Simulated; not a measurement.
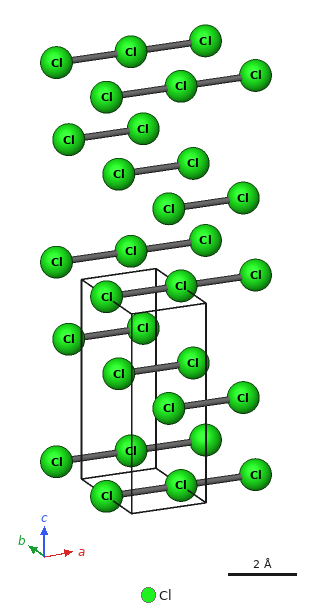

This is a symmetric starting cell of Cl (made from another compound by putting Cl in place of I). A ball-and-stick model of the conventional cell (2 times the calculation's cell), repeated 2 × 2 × 2 with one cell outlined, seen from a free direction. Lengths and directions refer to the drawn axes.

Computed with DFT PBEsol, scalar-relativistic, plane waves, PAW. (plane-wave cutoff 420 eV; k-point mesh 14 × 14 × 22; occupations gaussian; smearing width 0.1 eV; no spin polarisation)

Change: The cell is strained by −2.1 % along c, −3.3 % roughly along b, −3.9 % roughly along a (volume −9.0 %), the atoms keeping their fractional coordinates. No relaxation follows. The starting cell wasn't computed here and needn't be at equilibrium, so the pressure needn't be due to the change alone.

Input file:
```yaml
crystal:
  lattice:
    - [2.0573501362, -3.0494735082, 0.0071026955]
    - [2.0573501362, 3.0494735082, 0.0071026955]
    - [-1.3070692872, 0.0, 1.9234425052]
  atoms:
    - { symbol: Cl, position: [0.5, 0.5, 0.5] }
basis:
  ecutwfc: 420
kpoints:
  mp_grid: { grid: [14, 14, 22] }
hamiltonian:
  xc: pbesol
scf:
  occupations: { method: gaussian, width: 0.1 }
output:
  forces: true
  stress: true
  eigenvalues: true
  populations: true
```

What is the effect?

Answer. The pressure is −2.0 GPa (not all of it need come from the change, since the unchanged cell can be under pressure at this level too). The principal stresses (compression positive) are 1.5 GPa along c, −0.3 GPa along b, −7.1 GPa along a. All forces vanish by symmetry. Among the bonded contacts that change: Cl–Cl 2.420 → 2.326 Å. The space group stays C2/m (No. 12).

The changed structure in the same view:

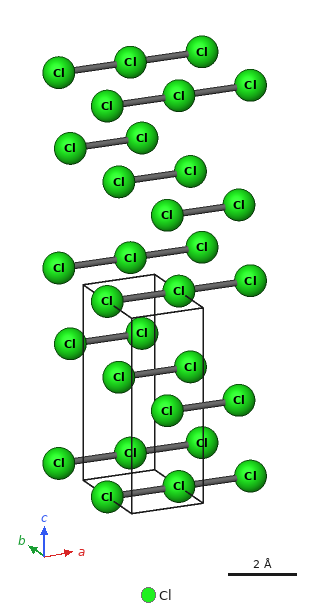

Limits of the set-up: an odd number of electrons was run without spin polarisation, which fails if the electron would localise.

The PBEsol single point behind this took 14 s (wall time) on one thread (processor not recorded). The program was a development build.
